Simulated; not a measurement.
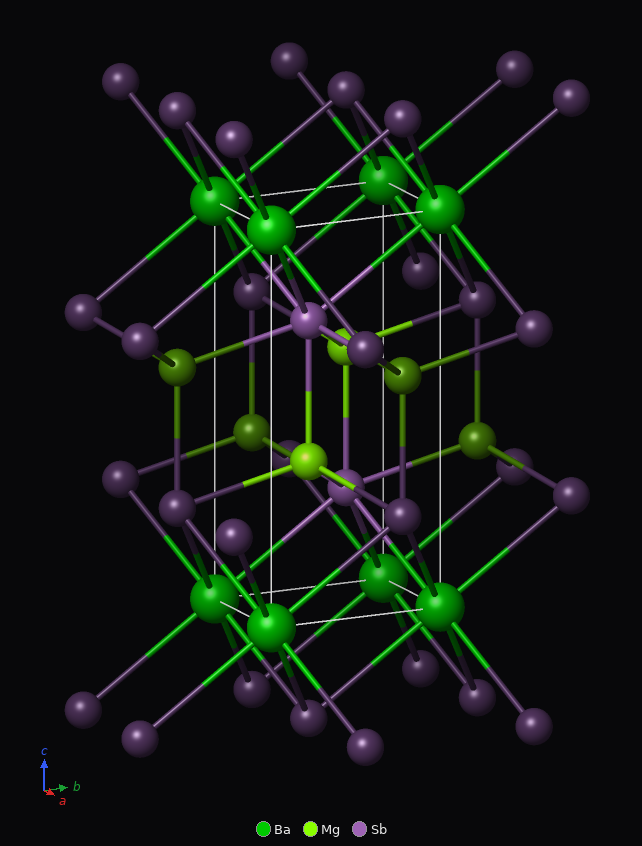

An orthographic ball-and-stick view of the structure, slightly off an axis. Thin lines show the conventional unit cell, with boundary atoms drawn in all their periodic places. The bonded neighbours beyond the faces are included, in fainter colours. Cell: a = 4.79 Å, b = 4.79 Å, c = 8.19 Å, α = 90.00°, β = 90.00°, γ = 120.00°.

Provenance: a structure as deposited in the Crystallography Open Database. Earlier steps of the study, as a rule a relaxation of our own, may have changed the cell and positions, so they can lie some per cent off the listed ones. An electronic-structure calculation with the program was run on it.

Question: In words:

Answer: The formula is BaMg₂Sb₂. Space group P-3m1 (No. 164), lattice primitive hexagonal. The arrangement is known as CaAl₂Si₂ type. Counting shared atoms by their share gives 1 Ba, 2 Mg, 2 Sb, or 5 atoms. The neighbours of Ba are six Sb in a distorted octahedral arrangement at about 3.5 Å. About every Mg there are four Sb in a tetrahedral arrangement at about 2.9 Å. Each Sb has four Mg and three Ba (about 2.9 Å to Mg, 3.5 Å to Ba). With all bonds counted the structure is a three-dimensional framework. Leaving out the bonds to Ba, what remains is MgSb layers parallel to (001).

Theory: DFT r2SCAN, scalar-relativistic, plane waves, PAW. Numerical settings: an energy cutoff of 500 eV, a 6×6×4 mesh of k-points, Gaussian smearing of 0.02 eV, no spin polarisation.

Question: What is the band gap, if any?

Answer: A semiconductor at this level, with a gap of 1.20 eV, indirect.

Question: List the Bader charges.

Answer: Ba +1.34 e; Mg +1.55 e; Sb -2.22 e.

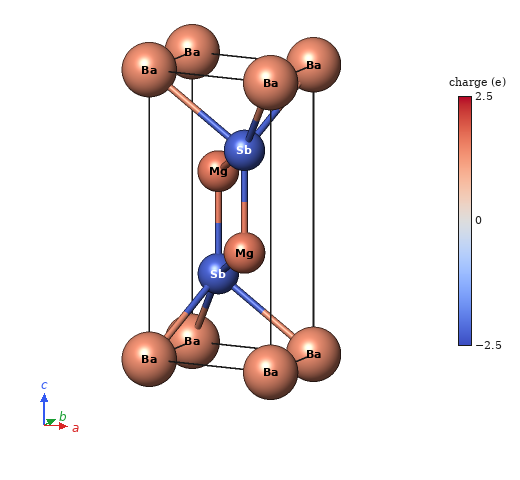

The atoms coloured by those charges. The run's cell of 5 atoms is drawn.

Question: Is this an equilibrium geometry for the method given?

Answer: Yes. All forces vanish to within 0.01 eV/Å. The pressure is 0.0 GPa, close to zero.

Timing: a run of the r2SCAN single point behind this (5 atoms in its input) took 2.2 min of wall time on one thread of Arm Neoverse V1, with a peak memory of 1 GiB. Launch command: `dft run input.yaml --threads 1 --pin off --max-ram 2560MiB --backend cpu --events-out ev --progress --plain --runs-dir out`. The host was shared, so the time is rough. The program was a development build.
